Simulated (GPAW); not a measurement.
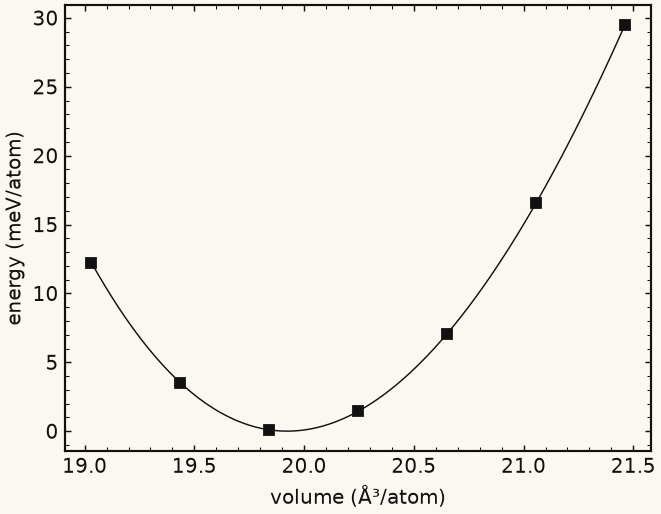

The picture above shows the energy against volume.

Computed with GPAW 26.7.0: PAW DFT in plane waves, on a grid or in atomic orbitals, no spin polarisation; energies at scaled volumes of the given cell, shape and fractions fixed, counted from the fit's minimum, third-order Birch-Murnaghan fit. Level: OLYP with D3.

For which of these solids was it computed?
A. C, Fd-3m (No. 227)
B. MgO₂, Pa-3 (No. 205)
C. AlP, F-43m (No. 216)

C, AlP: energy from 0.10 meV/atom to 29.46 meV/atom, V0 19.92 Å³/atom, B0 90.6 GPa. The others give: C, energy from 0.02 meV/atom to 44.89 meV/atom, V0 5.564 Å³/atom, B0 449 GPa; MgO₂, energy from 0.13 meV/atom to 35.26 meV/atom, V0 9.622 Å³/atom, B0 146 GPa.

For MgO₂, limits of the calculation: coarse k mesh; the atomic fractions, and in a volume scan the shape, are frozen while scaling, which makes layered, chain and framework solids too stiff.

Timing: 3 timed runs behind this (OLYP+D3 equation of state; inputs of 2 to 12 atoms) needed 48 s to 13 min of wall time each, on one thread of various AMD EPYC, Arm Neoverse and Intel Xeon processors. The hosts were shared, so the times are rough.
